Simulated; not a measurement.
NiPt

```xyz
6
Lattice="2.7072 0.0000 0.0000 -1.3536 2.3445 0.0000 0.0000 0.0000 12.6889" Properties=species:S:1:pos:R:3 pbc="T T T"
Ni    0.0000    0.0000    0.0000
Ni    1.3536    0.7815    4.2296
Ni    0.0000    1.5630    8.4593
Pt    0.0000    1.5630    2.1149
Pt    0.0000    0.0000    6.3445
Pt    1.3536    0.7815   10.5741
```

Space group R-3m; a cell that goes back to a database of computed crystals (as listed there, or changed since), not necessarily the ambient phase; computed pressure about −7 GPa in this cell; spin-polarised.

The calculation used DFT PBEsol, scalar-relativistic, plane waves, PAW.

Predict the valence pseudo-density, electron localisation function and spin density between the atoms.

Ni–Ni (2.71 Å): ρ at the midpoint is about 0.24 e/Å³; the ELF is about 0.20 at the midpoint: no shared electron pair shows on this line.
Pt–Pt (2.71 Å): the density is about 0.43 e/Å³ at the midpoint; the ELF is about 0.30 at the midpoint (no localised pair shows between them).
The largest spin moments sit on Ni: +0.8 μB (×3) in one cell of 6 atoms, with smaller moments on Pt (up to +0.26 μB): parallel main moments, as the calculation's own cell holds one site of this kind. The cell of the calculation (2 atoms) carries 1.0 μB of net spin moment.

Metal or insulator at this level of theory?

It is gapless in this calculation (a metal or semimetal).

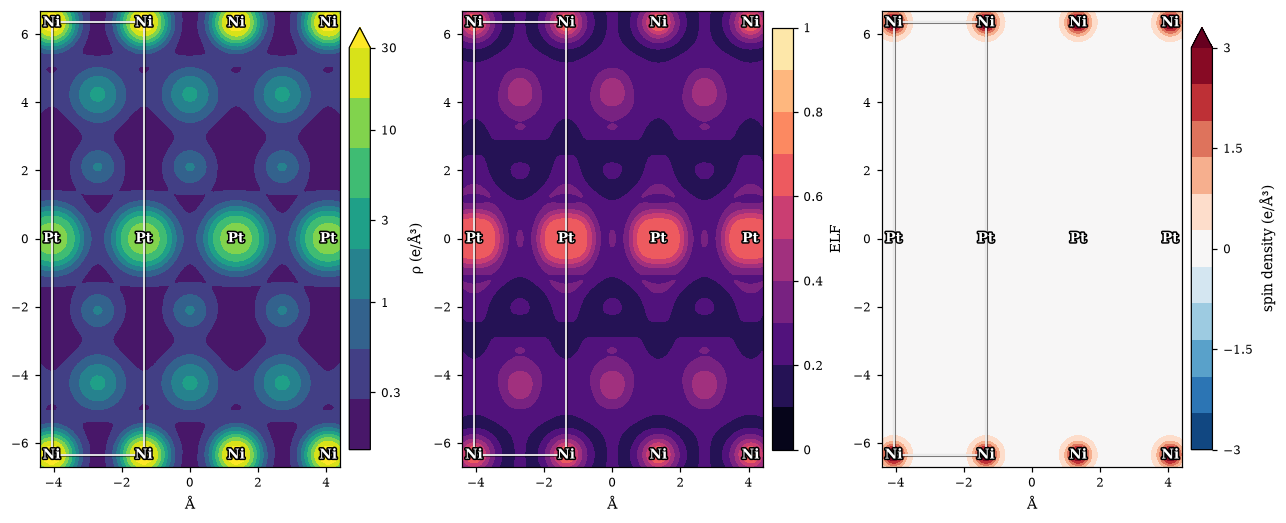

Computed valence pseudo-density, electron localisation function and spin density on the (100) plane of the conventional cell, in this order. Atoms just off the plane (Ni, 0.8 Å away and Pt, 0.8 Å away) can leave unmarked features too.

In a PAW calculation such maps are meaningful between the atoms, not at the nuclei.

The PBEsol single point behind this (2 atoms in its input) took 76 s of wall time on one thread of Arm Neoverse V2, with a peak memory of 0.73 GiB. Launch command: `dft run input.yaml --threads 1 --pin off --max-ram 2560MiB --backend cpu --events-out ev --progress --plain --runs-dir out`. The host was shared, so the time is rough. The program was a development build.
